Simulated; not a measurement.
Run report: HfSi, single-point calculation (part 2 of 2)

The same run, continued: HfSi (slab, 32 atoms in the cell); DFT r2SCAN, scalar-relativistic, plane waves, PAW, no spin polarisation; cutoff 500 eV, 6×5×1 k-mesh, Gaussian smearing of 0.1 eV. The structure derives from an entry of the Crystallography Open Database. It belongs to a series of runs on one base structure; here: (0 1 1) slab cut from the bulk.

Output, continued
```
  k-point 0: bands = ["-58.7801", "-58.7711", "-58.3983", "-58.3891", "-57.7811", "-57.7705", "-57.7594", "-57.7538", "-57.7496", "-57.7449", ... 78 levels left out ..., "-6.8057", "-6.8032", "-6.7993", "-6.7976", "-6.6462", "-6.2607", "-6.2512", "-6.2483", "-6.2456", "-6.2451", "-6.2449", "-6.2415", "-6.2376", "-6.2354", "-6.2349", "-6.2322", "-6.2284", "-6.2274", "-6.2270", "-6.2263", "-6.2248", "-6.2247", "-6.2239", "-6.2231", "-6.2216", "-6.2203", "-6.2190", "-6.2185", "-6.2176",
      "-6.2166", "-6.2152", "-6.2135", "-6.2103", "-6.2086", "-6.2073", "-6.2072", "-6.2048", "-6.2046", "-6.2014", "-6.2003", "-6.2002", "-6.1944", "-6.1937", "-6.1916", "-6.1910", "-6.1870", "-6.1850", "-6.1799", "-6.1785", "-6.1733", "-6.1725", "-6.1688", "-6.1663", "-6.1648", "-6.1636", "-6.1589", "-6.1548", "-6.1522", "-6.1504", "-6.1487", "-6.1466", "-6.1464", "-6.1422", "-6.1406", "-6.1383", "-6.1335", "-6.1329", "-6.1326", "-6.1260",
      "-6.1259", "-6.1236", "-6.1081", "-6.1053", "-6.1026", "-6.0994", "-6.0787", "-6.0779", "-6.0772", "-6.0716", "-6.0697", "-6.0638", "-6.0627", "-6.0620", "-6.0616", "-6.0606", "-6.0563", "-6.0548", "-6.0526", "-6.0498", "-5.6997", "-4.8293", "-4.6334", "-4.4337", "-3.8789", "-3.3860", "-3.1046", "-2.3579", "-2.2821", "-1.6906", "-1.5439", "-1.5358", "-1.2552", "-0.5557", "-0.5189", "-0.0039", "-0.0018", "0.0612", "0.4081", "0.4577",
      "0.8310", "0.9845", "1.2866", "1.4108", "1.5878", "1.6233", "1.7064", "1.7490", "1.9381", "2.2115", "2.2878", "2.5873", "2.6367", "2.8207", "2.8774", "3.0457", "3.1233", "3.2644", "3.2730", "3.4215", "3.5134", "3.6458", "3.9223", "3.9676", "4.0123", "4.1302", "4.2661", "4.4891", "4.5022", "4.6233", "4.9565", "4.9950", "5.0359", "5.0951", "5.2041", "5.2045", "5.3394", "5.5195", "5.5645", "5.6505",
      "5.7252", "5.8308", "5.8670", "5.8936", "5.9951", "6.0559", "6.1925", "6.3225", "6.3301", "6.4602", "6.4922", "6.7189", "6.8316", "6.8712", "7.0818", "7.1764", "7.1790", "7.2821", "7.4022", "7.4501", "7.4871", "7.5970", "7.6072", "7.6410", "7.8959", "8.0022", "8.1326", "8.1498", "8.2618", "8.4042", "8.5115", "8.5889", "8.5957", "8.6155", "8.7164", "8.8590", "8.8616", "8.9595", "9.1633", "9.2714",
      "9.3591", "9.3693", "9.4686", "9.5587", "9.6984", "9.8029", "9.8397", "9.9597", "10.0072", "10.1076", "10.1234"]
  k-point 1: bands = ["-58.7801", "-58.7711", "-58.3983", "-58.3891", "-57.7808", "-57.7708", "-57.7593", "-57.7538", "-57.7497", "-57.7448", ... 78 levels left out ..., "-6.8050", "-6.8031", "-6.7993", "-6.7976", "-6.5365", "-6.2555", "-6.2510", "-6.2489", "-6.2458", "-6.2447", "-6.2434", "-6.2416", "-6.2390", "-6.2359", "-6.2330", "-6.2317", "-6.2302", "-6.2288", "-6.2264", "-6.2263", "-6.2254", "-6.2243", "-6.2234", "-6.2225", "-6.2223", "-6.2205", "-6.2192", "-6.2183", "-6.2173",
      "-6.2169", "-6.2154", "-6.2134", "-6.2099", "-6.2084", "-6.2072", "-6.2065", "-6.2050", "-6.2044", "-6.2014", "-6.2002", "-6.1986", "-6.1946", "-6.1936", "-6.1909", "-6.1906", "-6.1869", "-6.1850", "-6.1799", "-6.1786", "-6.1733", "-6.1716", "-6.1686", "-6.1661", "-6.1643", "-6.1637", "-6.1590", "-6.1550", "-6.1520", "-6.1505", "-6.1487", "-6.1467", "-6.1460", "-6.1421", "-6.1408", "-6.1372", "-6.1333", "-6.1327", "-6.1326", "-6.1260",
      "-6.1240", "-6.1184", "-6.1064", "-6.1054", "-6.1027", "-6.0992", "-6.0789", "-6.0778", "-6.0724", "-6.0715", "-6.0687", "-6.0642", "-6.0625", "-6.0623", "-6.0612", "-6.0599", "-6.0562", "-6.0549", "-6.0523", "-6.0495", "-5.6014", "-5.0450", "-4.5732", "-4.5583", "-3.9437", "-3.3633", "-3.1456", "-2.3748", "-2.2934", "-1.7027", "-1.5833", "-1.5480", "-1.2116", "-0.7228", "-0.3024", "-0.0673", "-0.0397", "0.1635", "0.2937", "0.5755",
      "0.7780", "1.0366", "1.2720", "1.3639", "1.5114", "1.6817", "1.8237", "1.9573", "2.2057", "2.3276", "2.4109", "2.6726", "2.7153", "2.8335", "2.9438", "3.0172", "3.1090", "3.1636", "3.2743", "3.4191", "3.4497", "3.6878", "3.7562", "3.9842", "4.0285", "4.1734", "4.2539", "4.3841", "4.4912", "4.6176", "4.6693", "4.7652", "4.8054", "5.0013", "5.0425", "5.1082", "5.1873", "5.2679", "5.3394", "5.4980",
      "5.5780", "5.7117", "5.7596", "5.8582", "5.9934", "6.0897", "6.2322", "6.4094", "6.4849", "6.5600", "6.6219", "6.6684", "6.8919", "6.9779", "7.0576", "7.1950", "7.4417", "7.5245", "7.5368", "7.6784", "7.6912", "7.7958", "7.8967", "7.9097", "8.0171", "8.0884", "8.1755", "8.2806", "8.2890", "8.3647", "8.4638", "8.5362", "8.5917", "8.7678", "8.7896", "8.8980", "8.9917", "9.0532", "9.2445", "9.3033",
      "9.3200", "9.3487", "9.4338", "9.4844", "9.5757", "9.7004", "9.8086", "9.9230", "9.9901", "10.1434", "10.1789"]
  k-point 2: bands = ["-58.7801", "-58.7711", "-58.3983", "-58.3891", "-57.7803", "-57.7714", "-57.7591", "-57.7539", "-57.7498", "-57.7448", ... 78 levels left out ..., "-6.8045", "-6.8029", "-6.7992", "-6.7974", "-6.3213", "-6.2577", "-6.2509", "-6.2504", "-6.2470", "-6.2437", "-6.2420", "-6.2412", "-6.2376", "-6.2357", "-6.2325", "-6.2321", "-6.2310", "-6.2286", "-6.2262", "-6.2260", "-6.2253", "-6.2243", "-6.2238", "-6.2225", "-6.2221", "-6.2209", "-6.2193", "-6.2182", "-6.2175",
      "-6.2167", "-6.2155", "-6.2129", "-6.2099", "-6.2082", "-6.2064", "-6.2061", "-6.2053", "-6.2043", "-6.2019", "-6.2000", "-6.1955", "-6.1947", "-6.1934", "-6.1906", "-6.1868", "-6.1858", "-6.1848", "-6.1799", "-6.1784", "-6.1735", "-6.1697", "-6.1667", "-6.1657", "-6.1640", "-6.1632", "-6.1589", "-6.1557", "-6.1514", "-6.1507", "-6.1488", "-6.1468", "-6.1456", "-6.1420", "-6.1409", "-6.1360", "-6.1331", "-6.1326", "-6.1322", "-6.1259",
      "-6.1240", "-6.1088", "-6.1053", "-6.1042", "-6.0997", "-6.0873", "-6.0794", "-6.0779", "-6.0713", "-6.0697", "-6.0652", "-6.0627", "-6.0623", "-6.0609", "-6.0608", "-6.0574", "-6.0554", "-6.0522", "-6.0489", "-5.9614", "-5.5283", "-5.3171", "-4.9227", "-4.3619", "-4.1234", "-3.3124", "-3.2172", "-2.4074", "-2.3006", "-1.6951", "-1.6368", "-1.5031", "-1.3164", "-0.8164", "-0.2607", "-0.0056", "0.0785", "0.1824", "0.3024", "0.4703",
      "0.9376", "0.9800", "1.0573", "1.3715", "1.5721", "1.9749", "2.1418", "2.3404", "2.4486", "2.5154", "2.6406", "2.7561", "2.8703", "2.9377", "2.9838", "3.0414", "3.0879", "3.0945", "3.1905", "3.3033", "3.4248", "3.4691", "3.5049", "3.9418", "4.0538", "4.1349", "4.1937", "4.2366", "4.3179", "4.3623", "4.4949", "4.5118", "4.6101", "4.6962", "4.8348", "5.0061", "5.0627", "5.1306", "5.2207", "5.2870",
      "5.4039", "5.4591", "5.5117", "5.8753", "5.9802", "6.1339", "6.2332", "6.4251", "6.5624", "6.7259", "6.9733", "6.9887", "7.0050", "7.0376", "7.1464", "7.3180", "7.4328", "7.6637", "7.7030", "7.7316", "7.9145", "7.9804", "8.0629", "8.1387", "8.1822", "8.2561", "8.3153", "8.3584", "8.3956", "8.6025", "8.6567", "8.7355", "8.7915", "8.8366", "8.9099", "8.9680", "9.0631", "9.1412", "9.2246", "9.3110",
      "9.3241", "9.3736", "9.4181", "9.5117", "9.5670", "9.6019", "9.6792", "9.7647", "9.8822", "10.1154", "10.1245"]
  k-point 11: bands = ["-58.7756", "-58.7756", "-58.3937", "-58.3937", "-57.7756", "-57.7756", "-57.7547", "-57.7547", "-57.7493", "-57.7493", ... 78 levels left out ..., "-6.8101", "-6.8101", "-6.7909", "-6.7909", "-6.2601", "-6.2601", "-6.2528", "-6.2528", "-6.2422", "-6.2422", "-6.2396", "-6.2396", "-6.2359", "-6.2359", "-6.2330", "-6.2330", "-6.2311", "-6.2311", "-6.2279", "-6.2279", "-6.2256", "-6.2256", "-6.2223", "-6.2223", "-6.2204", "-6.2204", "-6.2191", "-6.2191", "-6.2159",
      "-6.2159", "-6.2121", "-6.2121", "-6.2071", "-6.2071", "-6.2057", "-6.2057", "-6.2014", "-6.2014", "-6.1990", "-6.1990", "-6.1957", "-6.1957", "-6.1906", "-6.1906", "-6.1859", "-6.1859", "-6.1790", "-6.1790", "-6.1765", "-6.1765", "-6.1715", "-6.1715", "-6.1657", "-6.1657", "-6.1569", "-6.1569", "-6.1532", "-6.1532", "-6.1487", "-6.1487", "-6.1447", "-6.1447", "-6.1409", "-6.1409", "-6.1361", "-6.1361", "-6.1303", "-6.1303", "-6.1263",
      "-6.1263", "-6.1116", "-6.1116", "-6.0940", "-6.0940", "-6.0800", "-6.0800", "-6.0770", "-6.0770", "-6.0672", "-6.0672", "-6.0635", "-6.0635", "-6.0612", "-6.0612", "-6.0560", "-6.0560", "-6.0456", "-6.0456", "-5.4747", "-5.4747", "-5.0204", "-5.0204", "-4.3488", "-4.3488", "-3.4795", "-3.4795", "-2.5373", "-2.5373", "-2.1811", "-2.1811", "-1.7347", "-1.7347", "-0.9467", "-0.9467", "0.4543", "0.4543", "0.7638", "0.7638", "1.4650",
      "1.4650", "1.6691", "1.6691", "1.9635", "1.9635", "2.0956", "2.0956", "2.2618", "2.2618", "2.4959", "2.4959", "2.5749", "2.5749", "2.7676", "2.7676", "2.9486", "2.9486", "3.1613", "3.1613", "3.2895", "3.2895", "3.5455", "3.5455", "3.7208", "3.7208", "3.8147", "3.8147", "4.0457", "4.0457", "4.1875", "4.1875", "4.4787", "4.4787", "4.6929", "4.6929", "4.9139", "4.9139", "5.0898", "5.0898", "5.3251",
      "5.3251", "5.5247", "5.5247", "5.6644", "5.6644", "6.0904", "6.0904", "6.6697", "6.6697", "6.8068", "6.8068", "7.0095", "7.0095", "7.2816", "7.2816", "7.5632", "7.5632", "7.7688", "7.7688", "7.9775", "7.9775", "8.1025", "8.1025", "8.3737", "8.3737", "8.5346", "8.5346", "8.6411", "8.6411", "8.8609", "8.8609", "8.9475", "8.9475", "9.0732", "9.0732", "9.1902", "9.1902", "9.3877", "9.3877", "9.5827",
      "9.5827", "9.6915", "9.6915", "9.8039", "9.8039", "9.9241", "9.9241", "9.9731", "9.9731", "10.1305", "10.1305"]
```

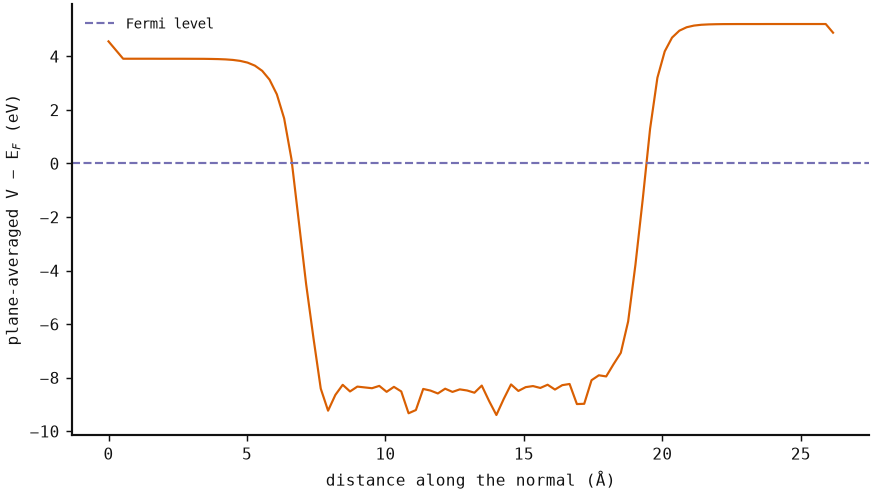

**Figure 1.** Plane average of the electrostatic potential energy of an electron across the cell, from the Fermi level. The vacuum level lies 5.21 eV above the Fermi level on the upper side and 3.91 eV on the lower.

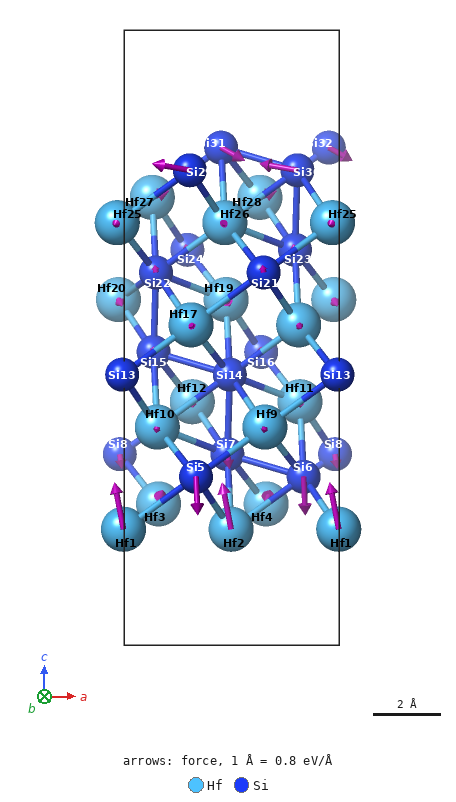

**Figure 2.** Forces on the atoms as pink arrows (ball-and-stick view of the cell of the calculation, with the vacuum cut short, along the b axis; atoms are numbered from 1 in the order of the input); the smallest are left out. The largest act on Hf1, Hf2 (1.15 eV/Å); Si29, Si30 (0.98 eV/Å); Si5, Si6 (0.96 eV/Å); Si31, Si32 (0.69 eV/Å), among others. The geometry is not a stationary point of this energy.

Results in brief

- outcome: converged
- electrons treated: 480
- free energy: −261967.0116 eV
- work function, top face: 5.21 eV
- work function, bottom face: 3.91 eV
- Fermi energy: 5.779 eV
- gap on the k-point mesh: none (metallic)
- work function (upper face): 5.21 eV
- largest force (length of the vector): 1.155 eV/Å
- wall time: 7 min (CPU time 28 min)
- peak memory: 7.2 GiB

Remarks

Spin–orbit coupling is left out, which matters for Hf.

Hardware used: 4 threads of Arm Neoverse V2. The host was shared with other jobs. The program was a development build.
